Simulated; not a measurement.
# Molecular dynamics, with input and output: TlF (part 1 of 3)

The run: molecular dynamics of TlF (I4/mmm, 16 atoms in the cell). Method and program: DFT PBEsol, scalar-relativistic, plane waves, PAW, no spin polarisation.

The structure derives from an entry of the Crystallography Open Database. Some settings of this run were made unusual or wrong on purpose.

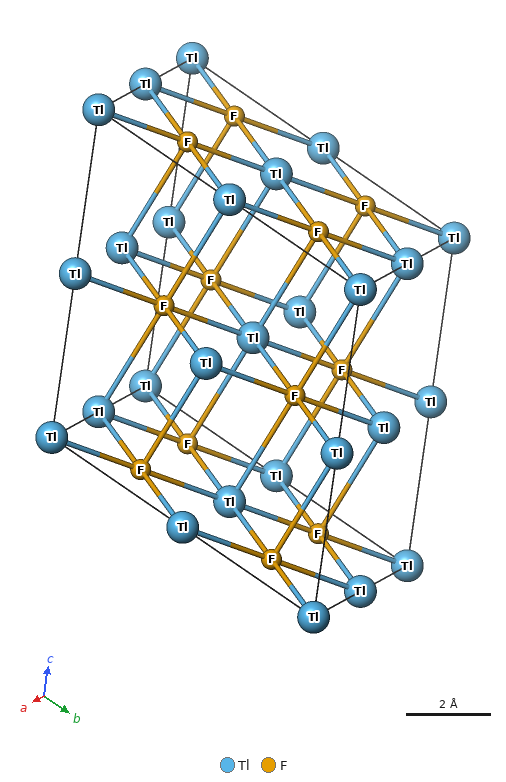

**Figure 1.** The structure as given in the input (ball-and-stick view of the cell of the calculation, seen slightly off an axis). Near neighbours in the crystal (not all of them lie inside the picture): Tl has 6 F at 2.72 to 3.12 Å; F has 6 Tl at 2.72 to 3.12 Å.

Input:
```yaml
crystal:
  lattice:
    - [0.0, -7.6899199067, 0.0]
    - [7.6899199067, 0.0, 0.0]
    - [-3.8449599534, 3.8449599534, 6.2349324091]
  atoms:
    - { symbol: Tl, position: [0.5, 0.0, 0.0] }
    - { symbol: Tl, position: [0.5, 0.5, 0.0] }
    - { symbol: Tl, position: [0.5, 0.0, 0.5] }
    - { symbol: Tl, position: [0.0, 0.0, 0.0] }
    - { symbol: Tl, position: [0.5, 0.5, 0.5] }
    - { symbol: Tl, position: [0.0, 0.5, 0.0] }
    - { symbol: Tl, position: [0.0, 0.0, 0.5] }
    - { symbol: Tl, position: [0.0, 0.5, 0.5] }
    - { symbol: F, position: [0.75, 0.25, 0.5] }
    - { symbol: F, position: [0.75, 0.75, 0.5] }
    - { symbol: F, position: [0.75, 0.25, 0.0] }
    - { symbol: F, position: [0.25, 0.25, 0.5] }
    - { symbol: F, position: [0.75, 0.75, 0.0] }
    - { symbol: F, position: [0.25, 0.75, 0.5] }
    - { symbol: F, position: [0.25, 0.25, 0.0] }
    - { symbol: F, position: [0.25, 0.75, 0.0] }
basis:
  ecutwfc: 420
kpoints:
  mp_grid: { grid: [2, 2, 2], shift: [0.5, 0.5, 0.5] }
hamiltonian:
  xc: pbesol
scf:
  occupations: { method: fermi_dirac, width: 0.1551 }
  lower_state_search: "off"
  convergence: { dr2_threshold: 1.0e-07 }
output:
  forces: true
  stress: true
md:
  timestep: 8.0
  n_steps: 30
  ensemble: nvt_nose_hoover
  temperature: 1800.0
  initial_velocities: maxwell_boltzmann
  seed: 84956
```

Run on 4 threads of an Arm (aarch64) CPU, shared host.

Command:
```bash
dft run input.yaml --threads 4 --pin off --max-ram 5120MiB --backend cpu --events-out ev --progress --plain --runs-dir out
```

What the program printed:
```
Warning: md: disabling space-group detection — thermal motion breaks the input geometry's symmetry, so no spatial operation reduces the k-mesh or symmetrises the density; time reversal is kept, so that k and −k are solved as one point where they differ and the mesh holds both, and exact exchange and, on two spinor components, a DFT+U term hold to it where the run has them: on two components no moment then forms, and a state that bears one, which a typed moment (crystal.atoms[].spin; refused beside efield: under a hybrid functional) reaches, can lie lower, under hf by electronvolts; crystal.symmetry.detect: false (a key that needs symmetry detection or time reversal refuses this as the deck is read) with time_reversal: false beside it drops time reversal too
Warning: output.stress: scf.convergence.dr2_threshold = 1e-7 eV (the SCF's general default) is looser than the 1.6e-9 eV advised for a printed stress (1e-10 eV for each atom of the cell: 16). What an SCF threshold leaves in a stress goes as its square root, and in the free energy as the threshold itself, and one threshold admits the most on a small cell: of the crystals measured, under no hybrid functional and no lock of the moments, on runs that ended without the residual-converged pass, on stresses that held no estimate of that error, the worst erred by over 100 MPa in a component at 1e-7 eV an atom and by under 5 at 1e-10. Set scf.convergence.dr2_threshold to 1.6e-9 eV or tighter. The threshold is an SCF's pass mark: one that does not reach it within its budget of iterations ends unconverged, or closes short of it on a stop that the run arms, and scf.convergence.dr2_threshold's page says what that costs each kind of run
band count auto-derived: 99 (N_el = 160.0; filled up to band 80; 96 by the electrons, moments and atoms)
Engine: dft, aarch64-unknown-linux-gnu
Pseudopotentials: kind: paw
Pseudopotential: Tl, paw, valence charge 13, recommended cutoff 420 eV (normal), Tl.paw
Pseudopotential: F, paw, valence charge 7, recommended cutoff 420 eV (normal), F.paw
Functional definition: PBEsol
  exchange = pbesol_x
  correlation = pbesol_c
Crystal: 16 atoms, lattice volume = 368.702 Å³
Basis set: ecut = 420 eV, 7177 PW (Γ), exchange–correlation on 108×108×120 points (8 copies of the dense FFT grid, shifted against one another)
Bands: 99, of which v1, the nominal top of the filled ones, is band 80 counted from 1 (79 counted from 0)
Symmetry: 1 space group operations
k-points: 4 of 8 (time reversal used)
Non-local potential: Tl, projectors of the file, l = 0: 2, l = 1: 2, l = 2: 2, l = 3: 1
Non-local potential: F, projectors of the file, l = 0: 2, l = 1: 2, l = 2: 1
PAW form: soft (Blöchl's): semilocal exchange-correlation on the pseudo side does not see the compensation charge
PAW frozen core: Tl, regenerated for the run's functional, and the local potential with it (the file was generated under x = pbe(κ = 0.804, μ = 0.2195149727645171), c = pbe(β = 0.06672455060314922))
PAW frozen core: F, regenerated for the run's functional, and the local potential with it (the file was generated under x = pbe(κ = 0.804, μ = 0.2195149727645171), c = pbe(β = 0.06672455060314922))
PAW one-centre angular grid: Tl, 590 points (default); XC on 64 Gauss nodes
PAW one-centre angular grid: F, 110 points (default); XC on 64 Gauss nodes
Initial density: superposition of atomic densities (neutral atoms: chi_scale 0, normalization atom), corrected by the library's trained network
Initial wavefunctions: pseudopotential atomic-orbital guess
Functional: x = pbesol(κ = 0.804, μ = 0.12345679012345678), c = pbesol(β = 0.046)
SCF iter   1: F=—  HF=-96771.976901 eV  |F-HF|=—  |Δ(HF+E_count)|=         —  Δρ=1.28e-2  dr2=4.55e-1  ethr=1.77e-3  ⟨swp⟩=5.8  Hψ=1379  notcnv=0
preconditioner: auto → Resta (q_TF=auto, 2.374 Å⁻¹)  ε∞=4.6  [insulator: Δε(μ)=3.061 eV  Ē_g=12.939 eV  σ=0.155 eV  W_gap=1.00  n_scr=88 (ndim 8)  ℏωp=24.5 eV  f_vac=0.055  D(μ)=0.00/eV (n_scr^D=0)  ε∞_Penn≈4.6]
SCF iter   2: F=—  HF=-96771.885281 eV  |F-HF|=—  |Δ(HF+E_count)|=   9.16e-2  Δρ=5.09e-3  dr2=4.77e-2  ethr=2.84e-4  ⟨swp⟩=2.0  Hψ=841  notcnv=0  defer=9
SCF iter   3: F=—  HF=-96771.874051 eV  |F-HF|=—  |Δ(HF+E_count)|=   1.12e-2  Δρ=9.15e-4  dr2=2.59e-3  ethr=2.98e-5  ⟨swp⟩=2.0  Hψ=705  notcnv=0  defer=9
SCF iter   4: F=—  HF=-96771.873920 eV  |F-HF|=—  |Δ(HF+E_count)|=   1.31e-4  Δρ=1.88e-4  dr2=1.71e-4  ethr=1.62e-6  ⟨swp⟩=2.0  Hψ=545  notcnv=0  defer=9
SCF iter   5: F=—  HF=-96771.874036 eV  |F-HF|=—  |Δ(HF+E_count)|=   1.16e-4  Δρ=3.77e-5  dr2=5.16e-6  ethr=1.07e-7  ⟨swp⟩=2.0  Hψ=513  notcnv=0  defer=9
SCF iter   6: F=—  HF=-96771.873836 eV  |F-HF|=—  |Δ(HF+E_count)|=   1.99e-4  Δρ=1.03e-5  dr2=3.84e-7  ethr=3.23e-9  ⟨swp⟩=3.0  Hψ=673  notcnv=0  defer=9
SCF iter   7: F=-96771.873837 eV  HF=-96771.873837 eV  |F-HF|=3.40e-8  |Δ(HF+E_count)|=   7.11e-7  Δρ=5.51e-6  dr2=7.77e-8  ethr=6.25e-11  ⟨swp⟩=4.0  Hψ=1180  notcnv=0
SCF 1 converged in 7 iterations: F = -96771.873837 eV  dr2 = 7.77e-8
  greatest PAW one-centre occupation: 0.970 electrons in one spin orbital (limit 2), on the Tl atom at site 1 (counted from 0), in its partial waves of l = 2
md step     0: t =     0.00 fs  T =  1800.0 K  F+E_penalty+E_count = -96771.87383700 eV  E_kin = 3.490020 eV  conserved = -96768.38381703 eV  P_inst = -0.5191 GPa  (7 SCF iters)
Initial density: handed on by an earlier stage of this run
Initial wavefunctions: those handed on with the density
iter 1 solved again at ethr=4.94e-4 eV; its pass at ethr=3.10e-3 eV (dr2=7.91e-1 eV) is discarded
SCF iter   1: F=—  HF=-96772.145995 eV  |F-HF|=—  |Δ(HF+E_count)|=         —  Δρ=1.84e-2  dr2=7.93e-1  ethr=4.94e-4  ⟨swp⟩=1.0  Hψ=2187  notcnv=0
preconditioner: auto → Resta (q_TF=auto, 2.374 Å⁻¹)  ε∞=4.5  [insulator: Δε(μ)=3.071 eV  Ē_g=13.008 eV  σ=0.155 eV  W_gap=1.00  n_scr=88 (ndim 8)  ℏωp=24.5 eV  f_vac=0.052  D(μ)=0.00/eV (n_scr^D=0)  ε∞_Penn≈4.5]
SCF iter   2: F=—  HF=-96771.885416 eV  |F-HF|=—  |Δ(HF+E_count)|=   2.61e-1  Δρ=7.71e-3  dr2=1.40e-1  ethr=4.94e-4  ⟨swp⟩=2.0  Hψ=526  notcnv=0
SCF iter   3: F=—  HF=-96771.840806 eV  |F-HF|=—  |Δ(HF+E_count)|=   4.46e-2  Δρ=3.97e-3  dr2=3.41e-2  ethr=8.76e-5  ⟨swp⟩=2.0  Hψ=708  notcnv=0
SCF iter   4: F=—  HF=-96771.833005 eV  |F-HF|=—  |Δ(HF+E_count)|=   7.80e-3  Δρ=9.69e-4  dr2=1.19e-3  ethr=2.13e-5  ⟨swp⟩=2.0  Hψ=716  notcnv=0
SCF iter   5: F=—  HF=-96771.833068 eV  |F-HF|=—  |Δ(HF+E_count)|=   6.31e-5  Δρ=2.95e-4  dr2=2.53e-4  ethr=7.44e-7  ⟨swp⟩=3.0  Hψ=729  notcnv=0
SCF iter   6: F=—  HF=-96771.833029 eV  |F-HF|=—  |Δ(HF+E_count)|=   3.89e-5  Δρ=1.13e-4  dr2=4.89e-5  ethr=1.58e-7  ⟨swp⟩=2.0  Hψ=702  notcnv=0
SCF iter   7: F=—  HF=-96771.832914 eV  |F-HF|=—  |Δ(HF+E_count)|=   1.15e-4  Δρ=3.43e-5  dr2=6.08e-6  ethr=3.06e-8  ⟨swp⟩=2.0  Hψ=497  notcnv=0
SCF iter   8: F=—  HF=-96771.832917 eV  |F-HF|=—  |Δ(HF+E_count)|=   2.86e-6  Δρ=1.89e-5  dr2=1.24e-6  ethr=3.80e-9  ⟨swp⟩=2.0  Hψ=522  notcnv=0
SCF iter   9: F=—  HF=-96771.832917 eV  |F-HF|=—  |Δ(HF+E_count)|=   3.75e-7  Δρ=1.38e-5  dr2=4.82e-7  ethr=7.77e-10  ⟨swp⟩=2.0  Hψ=714  notcnv=0
SCF iter  10: F=-96771.832917 eV  HF=-96771.832917 eV  |F-HF|=1.15e-8  |Δ(HF+E_count)|=   5.23e-8  Δρ=1.72e-6  dr2=1.02e-8  ethr=6.25e-11  ⟨swp⟩=2.2  Hψ=1447  notcnv=0
SCF 2 converged in 10 iterations: F = -96771.832917 eV  dr2 = 1.02e-8
  greatest PAW one-centre occupation: 0.970 electrons in one spin orbital (limit 2), on the Tl atom at site 0 (counted from 0), in its partial waves of l = 2
md step     1: t =     8.00 fs  T =  1778.8 K  F+E_penalty+E_count = -96771.83291691 eV  E_kin = 3.448845 eV  conserved = -96768.38413676 eV  P_inst = -0.3946 GPa  (10 SCF iters)
[... from here on the SCF iterations and repeated set-up lines of each step are left out, up to the last step ...]
SCF 3 converged in 10 iterations: F = -96771.710720 eV  dr2 = 1.39e-8
md step     2: t =    16.00 fs  T =  1715.4 K  F+E_penalty+E_count = -96771.71071987 eV  E_kin = 3.325963 eV  conserved = -96768.38552171 eV  P_inst = -0.0301 GPa  (10 SCF iters)
SCF 4 converged in 10 iterations: F = -96771.505659 eV  dr2 = 2.06e-8
md step     3: t =    24.00 fs  T =  1610.3 K  F+E_penalty+E_count = -96771.50565903 eV  E_kin = 3.122210 eV  conserved = -96768.38694251 eV  P_inst = 0.5459 GPa  (10 SCF iters)
SCF 5 converged in 10 iterations: F = -96771.232398 eV  dr2 = 2.04e-8
md step     4: t =    32.00 fs  T =  1475.4 K  F+E_penalty+E_count = -96771.23239763 eV  E_kin = 2.860568 eV  conserved = -96768.38202407 eV  P_inst = 1.2475 GPa  (10 SCF iters)
SCF 6 converged in 8 iterations: F = -96771.005425 eV  dr2 = 6.81e-8
md step     5: t =    40.00 fs  T =  1372.4 K  F+E_penalty+E_count = -96771.00542480 eV  E_kin = 2.660957 eV  conserved = -96768.36737951 eV  P_inst = 1.8600 GPa  (8 SCF iters)
SCF 7 converged in 9 iterations: F = -96771.035469 eV  dr2 = 3.36e-8
md step     6: t =    48.00 fs  T =  1397.5 K  F+E_penalty+E_count = -96771.03546945 eV  E_kin = 2.709524 eV  conserved = -96768.36973574 eV  P_inst = 2.0988 GPa  (9 SCF iters)
SCF 8 converged in 10 iterations: F = -96771.286326 eV  dr2 = 1.95e-8
md step     7: t =    56.00 fs  T =  1530.8 K  F+E_penalty+E_count = -96771.28632564 eV  E_kin = 2.968050 eV  conserved = -96768.39314439 eV  P_inst = 1.9964 GPa  (10 SCF iters)
SCF 9 converged in 9 iterations: F = -96771.438695 eV  dr2 = 3.08e-8
md step     8: t =    64.00 fs  T =  1625.0 K  F+E_penalty+E_count = -96771.43869500 eV  E_kin = 3.150797 eV  conserved = -96768.40394883 eV  P_inst = 1.9231 GPa  (9 SCF iters)
SCF 10 converged in 9 iterations: F = -96771.337854 eV  dr2 = 3.24e-8
md step     9: t =    72.00 fs  T =  1605.6 K  F+E_penalty+E_count = -96771.33785355 eV  E_kin = 3.113171 eV  conserved = -96768.38948596 eV  P_inst = 2.0924 GPa  (9 SCF iters)
SCF 11 converged in 10 iterations: F = -96771.193696 eV  dr2 = 3.29e-8
md step    10: t =    80.00 fs  T =  1568.7 K  F+E_penalty+E_count = -96771.19369620 eV  E_kin = 3.041592 eV  conserved = -96768.37217645 eV  P_inst = 2.3343 GPa  (10 SCF iters)
SCF 12 converged in 8 iterations: F = -96771.229457 eV  dr2 = 7.90e-8
md step    11: t =    88.00 fs  T =  1613.2 K  F+E_penalty+E_count = -96771.22945689 eV  E_kin = 3.127827 eV  conserved = -96768.38591411 eV  P_inst = 2.4375 GPa  (8 SCF iters)
SCF 13 converged in 10 iterations: F = -96771.280702 eV  dr2 = 2.28e-8
md step    12: t =    96.00 fs  T =  1674.2 K  F+E_penalty+E_count = -96771.28070249 eV  E_kin = 3.246050 eV  conserved = -96768.39446596 eV  P_inst = 2.5539 GPa  (10 SCF iters)
SCF 14 converged in 9 iterations: F = -96771.191941 eV  dr2 = 6.66e-8
md step    13: t =   104.00 fs  T =  1674.9 K  F+E_penalty+E_count = -96771.19194058 eV  E_kin = 3.247419 eV  conserved = -96768.39037015 eV  P_inst = 2.8309 GPa  (9 SCF iters)
SCF 15 converged in 10 iterations: F = -96770.995057 eV  dr2 = 2.44e-8
md step    14: t =   112.00 fs  T =  1627.1 K  F+E_penalty+E_count = -96770.99505719 eV  E_kin = 3.154854 eV  conserved = -96768.38069213 eV  P_inst = 3.1926 GPa  (10 SCF iters)
SCF 16 converged in 10 iterations: F = -96770.819335 eV  dr2 = 1.65e-8
md step    15: t =   120.00 fs  T =  1593.4 K  F+E_penalty+E_count = -96770.81933547 eV  E_kin = 3.089459 eV  conserved = -96768.37401234 eV  P_inst = 3.4232 GPa  (10 SCF iters)
SCF 17 converged in 9 iterations: F = -96770.740623 eV  dr2 = 6.50e-8
md step    16: t =   128.00 fs  T =  1606.3 K  F+E_penalty+E_count = -96770.74062290 eV  E_kin = 3.114551 eV  conserved = -96768.38583963 eV  P_inst = 3.3925 GPa  (9 SCF iters)
SCF 18 converged in 10 iterations: F = -96770.604944 eV  dr2 = 5.24e-8
md step    17: t =   136.00 fs  T =  1596.1 K  F+E_penalty+E_count = -96770.60494395 eV  E_kin = 3.094641 eV  conserved = -96768.39863162 eV  P_inst = 3.2907 GPa  (10 SCF iters)
SCF 19 converged in 9 iterations: F = -96770.254066 eV  dr2 = 3.57e-8
md step    18: t =   144.00 fs  T =  1492.6 K  F+E_penalty+E_count = -96770.25406631 eV  E_kin = 2.894070 eV  conserved = -96768.38470446 eV  P_inst = 3.3577 GPa  (9 SCF iters)
SCF 20 converged in 9 iterations: F = -96769.888200 eV  dr2 = 6.33e-8
md step    19: t =   152.00 fs  T =  1388.8 K  F+E_penalty+E_count = -96769.88819979 eV  E_kin = 2.692738 eV  conserved = -96768.35967292 eV  P_inst = 3.4379 GPa  (9 SCF iters)
SCF 21 converged in 10 iterations: F = -96769.812691 eV  dr2 = 3.24e-8
md step    20: t =   160.00 fs  T =  1417.9 K  F+E_penalty+E_count = -96769.81269138 eV  E_kin = 2.749232 eV  conserved = -96768.37506144 eV  P_inst = 3.2254 GPa  (10 SCF iters)
SCF 22 converged in 9 iterations: F = -96769.835426 eV  dr2 = 9.96e-8
md step    21: t =   168.00 fs  T =  1505.8 K  F+E_penalty+E_count = -96769.83542602 eV  E_kin = 2.919502 eV  conserved = -96768.38883109 eV  P_inst = 2.8799 GPa  (9 SCF iters)
SCF 23 converged in 10 iterations: F = -96769.712165 eV  dr2 = 7.57e-8
md step    22: t =   176.00 fs  T =  1533.2 K  F+E_penalty+E_count = -96769.71216512 eV  E_kin = 2.972634 eV  conserved = -96768.38153100 eV  P_inst = 2.6210 GPa  (10 SCF iters)
SCF 24 converged in 9 iterations: F = -96769.480171 eV  dr2 = 3.12e-8
md step    23: t =   184.00 fs  T =  1502.6 K  F+E_penalty+E_count = -96769.48017063 eV  E_kin = 2.913369 eV  conserved = -96768.37299311 eV  P_inst = 2.4110 GPa  (9 SCF iters)
SCF 25 converged in 9 iterations: F = -96769.238874 eV  dr2 = 3.59e-8
md step    24: t =   192.00 fs  T =  1459.1 K  F+E_penalty+E_count = -96769.23887414 eV  E_kin = 2.829006 eV  conserved = -96768.36710126 eV  P_inst = 2.1857 GPa  (9 SCF iters)
SCF 26 converged in 8 iterations: F = -96769.061541 eV  dr2 = 8.06e-8
md step    25: t =   200.00 fs  T =  1439.6 K  F+E_penalty+E_count = -96769.06154132 eV  E_kin = 2.791275 eV  conserved = -96768.36337341 eV  P_inst = 1.9535 GPa  (8 SCF iters)
SCF 27 converged in 9 iterations: F = -96768.976616 eV  dr2 = 7.21e-8
md step    26: t =   208.00 fs  T =  1456.1 K  F+E_penalty+E_count = -96768.97661573 eV  E_kin = 2.823195 eV  conserved = -96768.36852949 eV  P_inst = 1.7776 GPa  (9 SCF iters)
SCF 28 converged in 9 iterations: F = -96768.897522 eV  dr2 = 8.94e-8
md step    27: t =   216.00 fs  T =  1468.7 K  F+E_penalty+E_count = -96768.89752150 eV  E_kin = 2.847743 eV  conserved = -96768.37370270 eV  P_inst = 1.7887 GPa  (9 SCF iters)
SCF 29 converged in 8 iterations: F = -96768.736889 eV  dr2 = 4.33e-8
md step    28: t =   224.00 fs  T =  1436.5 K  F+E_penalty+E_count = -96768.73688860 eV  E_kin = 2.785172 eV  conserved = -96768.37045391 eV  P_inst = 2.0430 GPa  (8 SCF iters)
SCF 30 converged in 9 iterations: F = -96768.531101 eV  dr2 = 7.38e-8
md step    29: t =   232.00 fs  T =  1377.3 K  F+E_penalty+E_count = -96768.53110106 eV  E_kin = 2.670529 eV  conserved = -96768.36079939 eV  P_inst = 2.4163 GPa  (9 SCF iters)
iter 1 solved again at ethr=4.20e-4 eV; its pass at ethr=3.10e-3 eV (dr2=6.71e-1 eV) is discarded
SCF iter   1: F=—  HF=-96768.677677 eV  |F-HF|=—  |Δ(HF+E_count)|=         —  Δρ=1.75e-2  dr2=6.74e-1  ethr=4.20e-4  ⟨swp⟩=1.8  Hψ=2222  notcnv=0
preconditioner: auto → Resta (q_TF=auto, 2.374 Å⁻¹)  ε∞=4.4  [insulator: Δε(μ)=1.688 eV  Ē_g=13.224 eV  σ=0.155 eV  W_gap=0.99  n_scr=88 (ndim 8)  ℏωp=24.5 eV  f_vac=0.110  D(μ)=0.08/eV (n_scr^D=0)  ε∞_Penn≈4.4]
SCF iter   2: F=—  HF=-96768.454058 eV  |F-HF|=—  |Δ(HF+E_count)|=   2.24e-1  Δρ=7.38e-3  dr2=1.19e-1  ethr=4.20e-4  ⟨swp⟩=2.0  Hψ=716  notcnv=0
SCF iter   3: F=—  HF=-96768.415181 eV  |F-HF|=—  |Δ(HF+E_count)|=   3.89e-2  Δρ=3.71e-3  dr2=3.14e-2  ethr=7.41e-5  ⟨swp⟩=2.0  Hψ=716  notcnv=0
SCF iter   4: F=—  HF=-96768.408396 eV  |F-HF|=—  |Δ(HF+E_count)|=   6.79e-3  Δρ=9.52e-4  dr2=1.33e-3  ethr=1.96e-5  ⟨swp⟩=2.0  Hψ=731  notcnv=0
SCF iter   5: F=—  HF=-96768.408485 eV  |F-HF|=—  |Δ(HF+E_count)|=   8.90e-5  Δρ=4.55e-4  dr2=5.34e-4  ethr=8.33e-7  ⟨swp⟩=2.0  Hψ=756  notcnv=0
SCF iter   6: F=—  HF=-96768.408375 eV  |F-HF|=—  |Δ(HF+E_count)|=   1.10e-4  Δρ=9.05e-5  dr2=3.95e-5  ethr=3.34e-7  ⟨swp⟩=2.0  Hψ=702  notcnv=0
SCF iter   7: F=—  HF=-96768.408276 eV  |F-HF|=—  |Δ(HF+E_count)|=   9.93e-5  Δρ=3.24e-5  dr2=5.84e-6  ethr=2.47e-8  ⟨swp⟩=2.0  Hψ=702  notcnv=0
SCF iter   8: F=—  HF=-96768.408279 eV  |F-HF|=—  |Δ(HF+E_count)|=   3.64e-6  Δρ=4.53e-5  dr2=5.38e-6  ethr=3.65e-9  ⟨swp⟩=2.0  Hψ=708  notcnv=0
SCF iter   9: F=—  HF=-96768.408279 eV  |F-HF|=—  |Δ(HF+E_count)|=   8.60e-7  Δρ=4.54e-6  dr2=1.03e-7  ethr=3.36e-9  ⟨swp⟩=2.0  Hψ=686  notcnv=0
SCF iter  10: F=-96768.408279 eV  HF=-96768.408279 eV  |F-HF|=2.18e-8  |Δ(HF+E_count)|=   1.54e-7  Δρ=2.57e-6  dr2=2.63e-8  ethr=6.25e-11  ⟨swp⟩=4.0  Hψ=1157  notcnv=0
SCF 31 converged in 10 iterations: F = -96768.408279 eV  dr2 = 2.63e-8
md step    30: t =   240.00 fs  T =  1354.1 K  F+E_penalty+E_count = -96768.40827869 eV  E_kin = 2.625448 eV  conserved = -96768.35517413 eV  P_inst = 2.6887 GPa  (10 SCF iters)
```

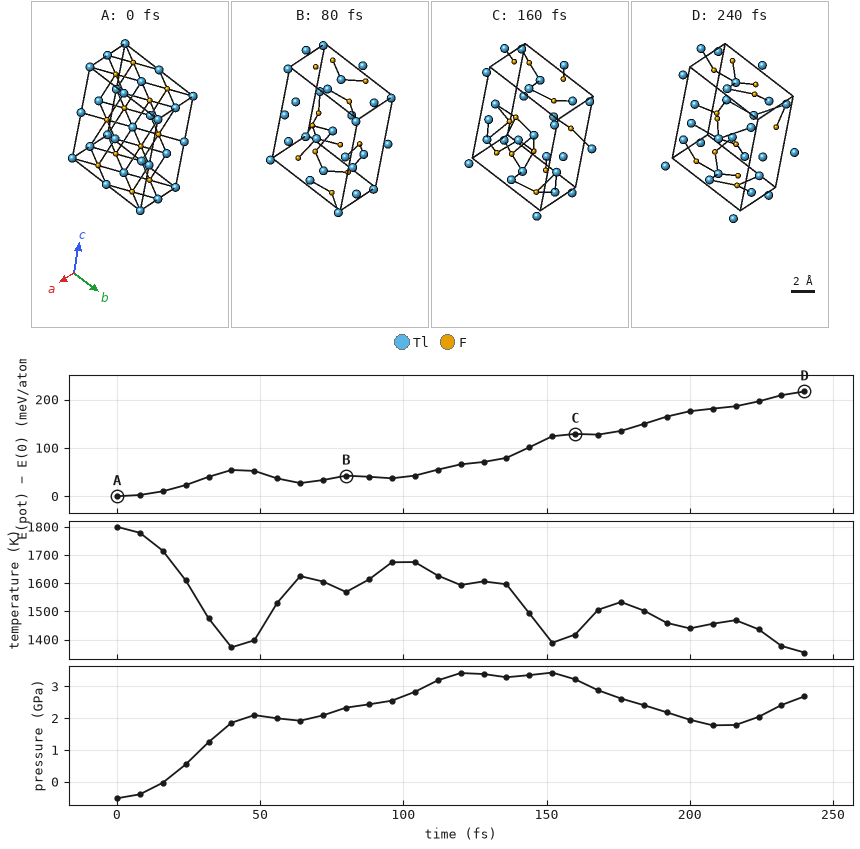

**Figure 2.** Frames of the molecular dynamics (ball-and-stick, simulation cell, seen slightly off an axis) above the curves, on which the letters mark them. The trajectory kept here has 31 frames over 240 fs. The temperature starts at 1800 K, ranges from 1354 to 1800 K and averages 1477 K over the second half. The potential energy ends 216.6 meV/atom above its first value. The conserved quantity stays within 3 meV/atom. With the common drift removed, the root-mean-square displacement is 1.00 Å, and F14 has moved furthest (1.75 Å).

Time and hardware: the PBEsol dynamics run behind this (16 atoms in its input) took 3.3 min (wall time) on 4 threads (processor not recorded). The program was a development build.
